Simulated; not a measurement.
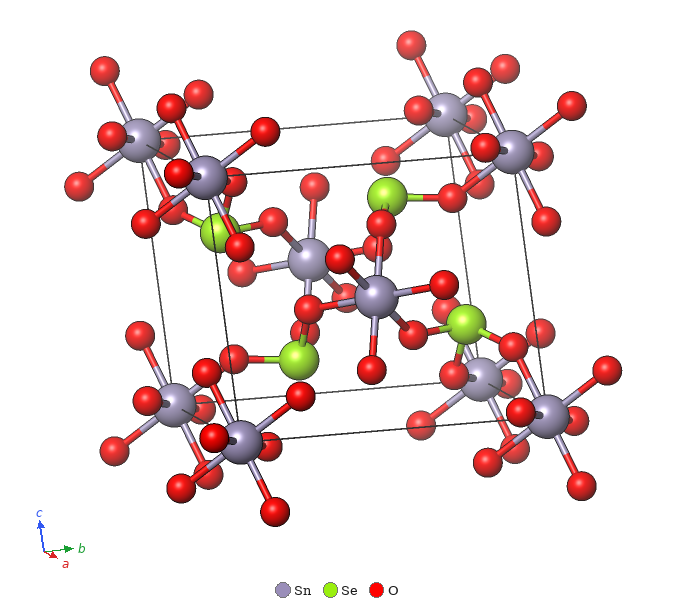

Crystal structure, ball-and-stick style, seen slightly off an axis. The conventional unit cell is drawn as a box. The first bonded neighbours in the surrounding cells are also shown.

SnSe₂O₆, space group P2_1/c (No. 14), a = 4.808 Å, b = 8.586 Å, c = 7.030 Å, α = 90.00°, β = 111.29°, γ = 90.00°. The initial geometry was a structure listed in the Materials Project. Earlier steps of the study, as a rule a relaxation of our own, may have changed the cell and positions, so they can lie some per cent off the listed ones. It went into a calculation with the program.

This one geometry was computed with an electronic-structure code (DFT, plane waves, PAW) at five levels of theory: PBE with spin-orbit coupling, HSE06, PBE, r2SCAN and PBE0. It was relaxed beforehand with r2SCAN.

**Which level gives the highest pressure at this volume, and what does that say about its equilibrium volume?**

Highest: PBE with spin-orbit coupling (5.7 GPa) and PBE (5.7 GPa), which points to the largest equilibrium volume. Lowest, with the smallest volume: HSE06 (-1.3 GPa) and PBE0 (-1.4 GPa). Levels within 0.5 GPa of each other can't be told apart.

**How does the band gap change with the level of theory?**

PBE with spin-orbit coupling: a gap of 3.45 eV, indirect; PBE: a gap of 3.47 eV, indirect; r2SCAN: a gap of 4.00 eV, indirect; HSE06: a gap of 4.95 eV, indirect; PBE0: a gap of 5.70 eV, indirect.

**Collect the results in a table.**

| level | cutoff (eV) | k-mesh of the run's cell | gap (eV) | pressure (GPa) |
| --- | --- | --- | --- | --- |
| PBE with spin-orbit coupling | 420 | 6×4×4 | 3.45 | 5.7 |
| HSE06 | 420 | 4×2×2 | 4.95 | -1.3 |
| PBE | 420 | 6×4×4 | 3.47 | 5.7 |
| r2SCAN | 500 | 6×4×4 | 4.00 | 0.0 |
| PBE0 | 420 | 4×2×2 | 5.70 | -1.4 |

Gaps are taken on the k-mesh, the band path or extra points of each run.

Timing: 5 timed runs behind this (inputs of 18 atoms) took 6.4 to 72 s of wall time each (median 11 s), on one NVIDIA H100 GPU, with 4 threads of AMD EPYC 7R13 (Zen 3). Of these: r2SCAN single point, 6.4 s; PBE band structure, 11 s; HSE06 single point, 56 s; PBE0 single point, 72 s. This isn't a like-for-like benchmark. The hosts were shared with other jobs. The program was a development build.
